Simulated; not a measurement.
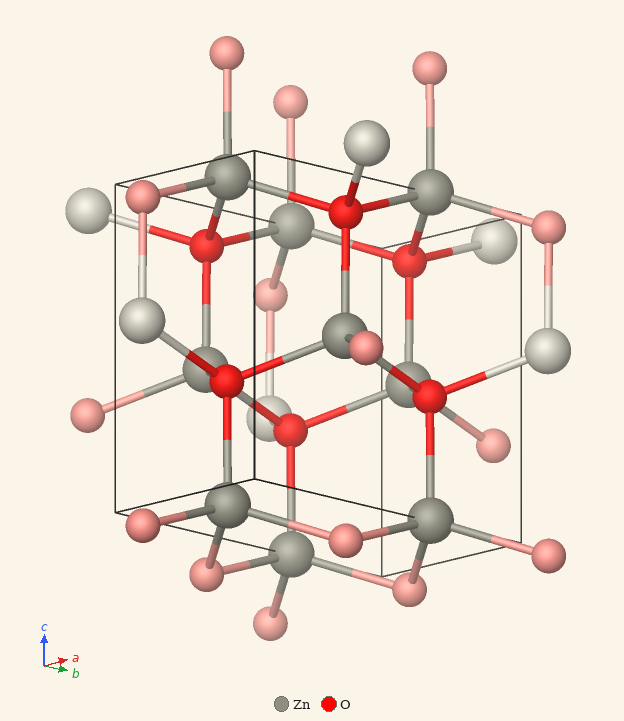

Ball-and-stick representation of a periodic structure, projected from a general direction. The parallelepiped is the conventional unit cell. The first bonded neighbours in the surrounding cells are also shown, in fainter colours.

ZnO, space group Cmc2_1 (No. 36), a = 3.02 Å, b = 5.75 Å, c = 5.17 Å, α = 90.00°, β = 90.00°, γ = 90.00°.

The numbers come from DFT LDA, scalar-relativistic, plane waves, PAW, using wavefunction cutoff 420 eV, a 9×5×5 grid in reciprocal space, Gaussian smearing of 0.02 eV, no spin polarisation.

Metal or not?

A semiconductor at this level, with a gap of 0.68 eV on the k-mesh (the true edges may lie between mesh points, so the gap can be somewhat smaller).

The structure comes from a structure based on an entry of the Materials Project. It was relaxed with the program, DFT LDA, scalar-relativistic, plane waves, PAW under a constraint or pressure on the cell, so some stress remains.

Timing: the LDA cell relaxation behind this (8 atoms in its input) took 18 s of wall time on 8 threads of Arm Neoverse V1, with a peak memory of 0.56 GiB. The host was shared with other jobs. The program was a development build.
